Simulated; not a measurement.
LuGa₅Co

Input

```
crystal:
  lattice:
    - [4.205297, 0.0, 0.0]
    - [0.0, 4.205297, 0.0]
    - [0.0, 0.0, 6.751003]
  atoms:
    - { symbol: Lu, position: [0.0, 0.0, 0.0] }
    - { symbol: Ga, position: [0.0, 0.5, 0.307732] }
    - { symbol: Ga, position: [0.0, 0.5, 0.692268] }
    - { symbol: Ga, position: [0.5, 0.0, 0.307732] }
    - { symbol: Ga, position: [0.5, 0.0, 0.692268] }
    - { symbol: Ga, position: [0.5, 0.5, 0.0] }
    - { symbol: Co, position: [0.0, 0.0, 0.5] }
basis:
  ecutwfc: 420
kpoints:
  mp_grid: { grid: [8, 8, 6] }
hamiltonian:
  xc: pbesol
scf:
  occupations: { method: gaussian, width: 0.1 }
output:
  forces: true
  stress: true
  eigenvalues: true
  write_density: true
  write_potential: true
  elf: true
  volumetric_format: npy
relax:
  adjacent_minimum: "off"
  f_tol: 0.005
  max_steps: 80
  cell: { stress_tol: 0.05 }
```

Command:

```sh
dft run input.yaml --threads 2 --pin off --max-ram 5120MiB --backend cpu --events-out ev --progress --plain --runs-dir out
```

Below, planes, directions and counts refer to the conventional cell (a = 4.12 Å, b = 4.12 Å, c = 6.64 Å, α = 90.00°, β = 90.00°, γ = 90.00°).

The fields are those of the run's last geometry, not of the input's.

Space group P4/mmm; a cell that goes back to a database of computed crystals (as listed there, or changed since), not necessarily the ambient phase; computed without spin polarisation.

All numbers below come from DFT PBEsol, scalar-relativistic, plane waves, PAW.

### What will maps of the valence pseudo-density and electron localisation function show?

Lu–Ga (2.91 Å): ρ at the midpoint is about 0.2 e/Å³; the ELF is about 0.20 at the midpoint: no localised pair shows between them.

### Metal or insulator at this level of theory?

It is metallic or semimetallic at this level of theory: no gap opens.

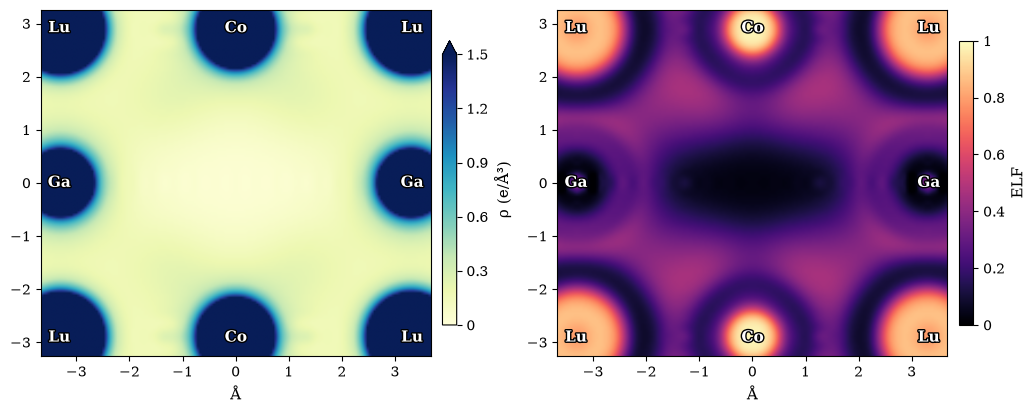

Computed valence pseudo-density and electron localisation function on the (11̄0) plane of the conventional cell, in this order. 

Core electrons are frozen (PAW), and the valence fields are smoothed inside the atomic spheres.

The PBEsol cell relaxation behind this (7 atoms in its input) took 7.1 min (wall time) on 2 threads of Intel Xeon at 2.5 GHz (Skylake/Cascade Lake), with a peak memory of 0.74 GiB. The host was shared, and the program was a development build.
